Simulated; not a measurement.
# MgF2 (Sellaite) (P1): convergence with xc grid

Aim: find how far xc grid must go before the results for MgF2 (Sellaite) settle, at PBE. This setting moves, with any that are tied to it; all else stays.

Everything below comes from runs of the program. Logs are shortened: lines on timing, memory, paths and dates and some standing lists are left out, and cuts for length are marked.

## 1. The cell of the first run

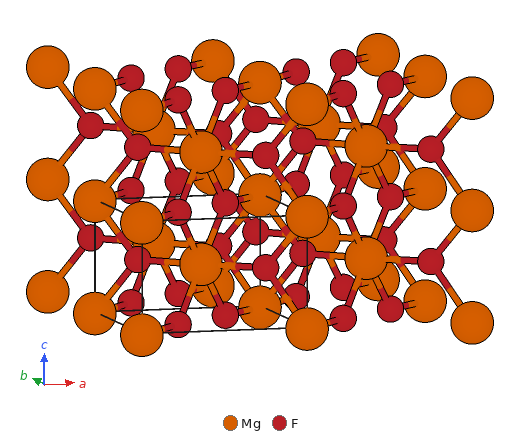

The structure, seen slightly off an axis (magnesium orange, fluorine red).

The cell isn't the ideal one: atoms moved at random, drawn with an rms of 0.05 Å.

## 2. With xc grid 1

Input file input.yaml:

```yaml
crystal:
  lattice:
    - [4.625, 0.0, 0.0]
    - [0.0, 4.625, 0.0]
    - [0.0, 0.0, 3.052]
  atoms:
    - { symbol: Mg, position: [0.499491, 0.498556, 0.492573] }
    - { symbol: Mg, position: [-0.002854, -0.006261, -0.012703] }
    - { symbol: F, position: [0.804891, 0.198522, 0.504082] }
    - { symbol: F, position: [0.698019, 0.680444, -0.005814] }
    - { symbol: F, position: [0.200171, 0.79432, 0.494813] }
    - { symbol: F, position: [0.304842, 0.303637, 0.005682] }
hamiltonian:
  xc: pbe
  pseudopotentials: { kind: paw }
kpoints:
  mp_grid: { grid: [4, 4, 6] }
scf:
  occupations: { method: fermi_dirac, width: 0.1 }
output:
  forces: true
  stress: true
  eigenvalues: true
basis:
  xc_grid: 1
```

Potentials or basis: built-in PAW.

Launch:

```sh
> dft run input.yaml --threads 2 --pin off --max-ram 5632MiB --backend cpu --events-out ev --progress --plain --runs-dir out
```

Output:

```text
Warning: RAYON_NUM_THREADS=2 ignored (pool sized by the plan → 2); use --threads N
Engine: dft, x86_64-unknown-linux-gnu
Pseudopotentials: kind: paw
Pseudopotential: Mg, paw, valence charge 10, recommended cutoff 420 eV (normal), Mg.paw
Pseudopotential: F, paw, valence charge 7, recommended cutoff 420 eV (normal), F.paw
Functional definition: PBE
  parameter kappa = 0.804
  parameter beta = 0.06672455060314922
  exchange = pbe_x(kappa = kappa, mu = beta*pi^2/3)
  correlation = pbe_c(beta = beta)
Crystal: 6 atoms, lattice volume = 65.284 Å³
Basis set: ecut = 420 eV, 1259 PW (Γ)
Bands: 30, of which v1, the nominal top of the filled ones, is band 24 counted from 1 (23 counted from 0)
Symmetry: 1 space group operations
Space group: P1 (ITA 1), of the structure as read, at distance tolerance 4.0e-5 Å
k-points: 52 of 96 (time reversal used)
Non-local potential: Mg, projectors of the file, l = 0: 3, l = 1: 2, l = 2: 1
Non-local potential: F, projectors of the file, l = 0: 2, l = 1: 2, l = 2: 1
PAW form: soft (Blöchl's): semilocal exchange-correlation on the pseudo side does not see the compensation charge
PAW one-centre angular grid: Mg, 110 points (default); XC on 64 Gauss nodes
PAW one-centre angular grid: F, 110 points (default); XC on 64 Gauss nodes
Initial density: superposition of atomic densities (neutral atoms: chi_scale 0, normalization atom), corrected by the library's trained network
Initial wavefunctions: pseudopotential atomic-orbital guess
Functional: x = pbe(κ = 0.804, μ = 0.2195149727645171), c = pbe(β = 0.06672455060314922)
SCF iter   1: F=—  HF=-7091.024510 eV  |F-HF|=—  |Δ(HF+E_count)|=         —  Δρ=7.05e-4  dr2=1.96e-4  ethr=1.77e-3  ⟨swp⟩=5.5  Hψ=6863  notcnv=0  defer=6
preconditioner: auto → Resta (q_TF=auto, 2.592 Å⁻¹)  ε∞=2.7  [insulator: Δε(μ)=7.103 eV  Ē_g=19.721 eV  σ=0.100 eV  W_gap=1.00  n_scr=18 (ndim 8)  ℏωp=26.0 eV  f_vac=0.091  D(μ)=0.00/eV (n_scr^D=0)  ε∞_Penn≈2.7]
SCF iter   2: F=—  HF=-7091.024500 eV  |F-HF|=—  |Δ(HF+E_count)|=   1.02e-5  Δρ=4.00e-4  dr2=7.84e-5  ethr=4.08e-7  ⟨swp⟩=2.1  Hψ=3228  notcnv=0  defer=10
SCF iter   3: F=—  HF=-7091.024673 eV  |F-HF|=—  |Δ(HF+E_count)|=   1.72e-4  Δρ=1.87e-4  dr2=1.71e-5  ethr=1.63e-7  ⟨swp⟩=2.0  Hψ=2713  notcnv=0
automatic band count: iteration 3 solves 29 bands in place of 30: the levels show a gap, and the empty bands left out lie too high to hold charge; the band table lists the bands solved (type scf.n_extra_bands for more)
SCF iter   4: F=—  HF=-7091.024670 eV  |F-HF|=—  |Δ(HF+E_count)|=   2.61e-6  Δρ=4.87e-5  dr2=9.94e-7  ethr=3.55e-8  ⟨swp⟩=2.0  Hψ=2153  notcnv=0
SCF iter   5: F=—  HF=-7091.024671 eV  |F-HF|=—  |Δ(HF+E_count)|=   7.02e-7  Δρ=2.75e-5  dr2=2.85e-7  ethr=2.07e-9  ⟨swp⟩=2.0  Hψ=2658  notcnv=0
SCF iter   6: F=-7091.024671 eV  HF=-7091.024671 eV  |F-HF|=1.60e-9  |Δ(HF+E_count)|=   3.65e-7  Δρ=6.30e-6  dr2=1.21e-8  ethr=2.08e-10  ⟨swp⟩=6.8  Hψ=6236  notcnv=0
SCF 1 converged in 6 iterations: F = -7091.024671 eV  dr2 = 1.21e-8
SCF converged after 6 iterations
Free energy (F): -7091.024671 eV
Harris-Foulkes:  -7091.024671 eV  (|F-HF|=1.60e-9)
Internal energy: -7091.024671 eV  (E = F + TS)
E sigma→0 (E₀):  -7091.024671 eV
Fermi energy:    6.091197 eV
--- Per-component energies (eV) ---
  E_band       = -817.900133
  E_kinetic    = 987.773463
  E_local      = -5314.136895  (includes V_loc(G=0)·N_el)
  E_nonlocal   = 483.957458
  E_hartree    = 1917.009774
  E_xc         = -380.972787
  E_vxc        = -488.853947  (∫ρ·V_xc dr)
  E_paw        = -1387.876737  (= ΣΔE_a)
  E_vpaw       = -320.672227  (= ΣTr[D̂ρ^β])
  E_aug_tail   = 0.008332  (compensation charges beyond the density's cutoff)
  E_ewald      = -3396.787281
  E_smearing   = -0.000000  (= −TS)
  E_closure    = 0.000000  (closes the sum)
  Σ components = -7091.024671   (vs F -7091.024671, Δ=0.00e0)
--- Forces (eV/Å), atoms counted from 1 ---
  atom   1  Mg     0.00698347    -0.27899596     0.21497718
  atom   2  Mg     0.15370355     0.08435189     0.31955163
  atom   3  F      0.06081379    -0.32817765    -0.23728293
  atom   4  F      0.32342683     0.56379042    -0.00725966
  atom   5  F     -0.27009160     0.35331234    -0.05847973
  atom   6  F     -0.27646550    -0.39577915    -0.23177261
  max |Σ_I F_I| component: 1.63e-3 eV/Å
--- Stress (GPa, compression-positive) ---
        4.711608      -0.203528       0.427620
       -0.203528       4.665391       0.069230
        0.427621       0.069230       5.234910
  P = ⅓ Tr σ = 4.8706 GPa (48.706 kbar)
--- Band table (eV; the first three rows and the last of 52) ---
  k-point 0: bands = ["-68.5408", "-68.2144", "-35.3142", "-35.2946", "-35.2894", "-34.9964", "-34.9736", "-34.9587", "-18.3049", "-17.5106", "-17.4723", "-17.3429", "-1.6113", "-0.0540", "0.3005", "0.4364", "0.5392", "0.5807", "1.2096", "1.2272", "1.7240", "2.1099", "2.1387", "2.4517", "9.5602", "14.6478", "14.8064", "16.2047", "16.8764"]
  k-point 1: bands = ["-68.5403", "-68.2138", "-35.3120", "-35.3001", "-35.2936", "-34.9938", "-34.9732", "-34.9703", "-18.2040", "-17.5011", "-17.4651", "-17.3417", "-1.4407", "0.1255", "0.2842", "0.3717", "0.4650", "0.5497", "0.9807", "1.0029", "1.2547", "2.0209", "2.0452", "2.3202", "10.3529", "15.2235", "15.4242", "16.4961", "16.9395"]
  k-point 2: bands = ["-68.5392", "-68.2127", "-35.3218", "-35.3068", "-35.2920", "-34.9950", "-34.9881", "-34.9712", "-17.9553", "-17.5282", "-17.4463", "-17.3424", "-1.0145", "-0.0953", "0.0569", "0.3375", "0.4094", "0.4946", "0.6396", "0.8186", "0.9381", "1.7728", "1.7933", "1.9378", "12.1697", "16.0335", "16.4886", "16.7659", "17.2111"]
  k-point 51: bands = ["-68.5386", "-68.2121", "-35.3324", "-35.3046", "-35.2913", "-35.0065", "-34.9858", "-34.9706", "-17.6485", "-17.6389", "-17.4755", "-17.3734", "-1.3275", "-1.2732", "-0.5938", "-0.5429", "0.9412", "0.9456", "1.0224", "1.1911", "1.8010", "1.8344", "1.9470", "2.0141", "15.5801", "15.7083", "15.8095", "15.8666", "16.9929"]
```

Run time: 1.1 s. Hardware: 2 threads of AMD EPYC 9R45 (Zen 5), shared host; peak memory 0.37 GiB.

What came out:

| Item | Value |
| --- | --- |
| Free energy | -7091.0247 eV |
| Pressure | 4.9 GPa |
| Largest force | 0.650 eV/Å |
| Band gap on the k mesh | 7.11 eV, direct |

## 3. With xc grid 2

input.yaml: that of step 2 with these lines changed.

```diff
@@ -24,2 +24,2 @@
 basis:
-  xc_grid: 1
+  xc_grid: 2
```

Potentials or basis: built-in PAW.

Launch:

```sh
> dft run input.yaml --threads 2 --pin off --max-ram 5632MiB --backend cpu --events-out ev --progress --plain --runs-dir out
```

It took 1.1 s on 2 threads of AMD EPYC 9R45 (Zen 5), shared host; peak memory 0.39 GiB.

Results:

| Item | Value |
| --- | --- |
| Free energy | -7091.0245 eV |
| Pressure | 4.9 GPa |
| Largest force | 0.650 eV/Å |
| Band gap on the k mesh | 7.11 eV, direct |

## 4. With xc grid 3

input.yaml: that of step 3 with these lines changed.

```diff
@@ -24,2 +24,2 @@
 basis:
-  xc_grid: 2
+  xc_grid: 3
```

Launch:

```sh
> dft run input.yaml --threads 2 --pin off --max-ram 5632MiB --backend cpu --events-out ev --progress --plain --runs-dir out
```

Run time: 1.2 s. Hardware: 2 threads of AMD EPYC 9R45 (Zen 5), shared host; peak memory 0.4 GiB.

The run converged. Its results:

```
Free energy            : -7091.0246 eV
Pressure               : 4.9 GPa
Largest force          : 0.650 eV/Å
Band gap on the k mesh : 7.11 eV, direct
```

## 5. With xc grid 4

input.yaml: that of step 4 with these lines changed.

```diff
@@ -24,2 +24,2 @@
 basis:
-  xc_grid: 3
+  xc_grid: 4
```

Launch:

```sh
> dft run input.yaml --threads 2 --pin off --max-ram 5632MiB --backend cpu --events-out ev --progress --plain --runs-dir out
```

Wall time 1.3 s (2 threads of AMD EPYC 9R45 (Zen 5), shared host); peak memory 0.44 GiB.

It converged, with:

```
Free energy            : -7091.0246 eV
Pressure               : 4.9 GPa
Largest force          : 0.650 eV/Å
Band gap on the k mesh : 7.11 eV, direct
```

## 6. With xc grid 5

input.yaml: that of step 5 with these lines changed.

```diff
@@ -24,2 +24,2 @@
 basis:
-  xc_grid: 4
+  xc_grid: 5
```

Potentials or basis: built-in PAW.

Launch:

```sh
> dft run input.yaml --threads 2 --pin off --max-ram 5632MiB --backend cpu --events-out ev --progress --plain --runs-dir out
```

Wall time 1.6 s (2 threads of AMD EPYC 9R45 (Zen 5), shared host); peak memory 0.5 GiB.

The run converged. Its results:

* Free energy: -7091.0246 eV
* Pressure: 4.9 GPa
* Largest force: 0.650 eV/Å
* Band gap on the k mesh: 7.11 eV, direct

## 7. Summary

```
xc grid  energy less the tightest run, at zero smearing (meV/atom)  SCF cycles  CPU time (s)  peak memory (GiB)
      1                                                      -0.01           6           2.1               0.37
      2                                                       0.01           6           2.2               0.39
      3                                                       0.00           6           2.4                0.4
      4                                                       0.00           6           2.6               0.44
      5                                                       0.00           6             3                0.5
```

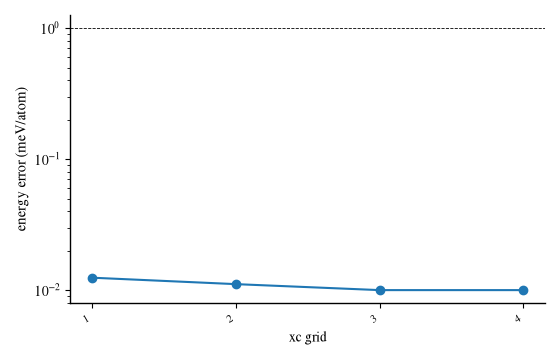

Size of the energy error against the tightest run, which is left out; errors under 0.01 meV/atom are drawn at 0.01, and the dashed line marks 1 meV/atom.

Against the tightest run, the energy stays within 1 meV/atom from 1 on. The tightest run that finished is the yardstick and may itself not be fully converged.
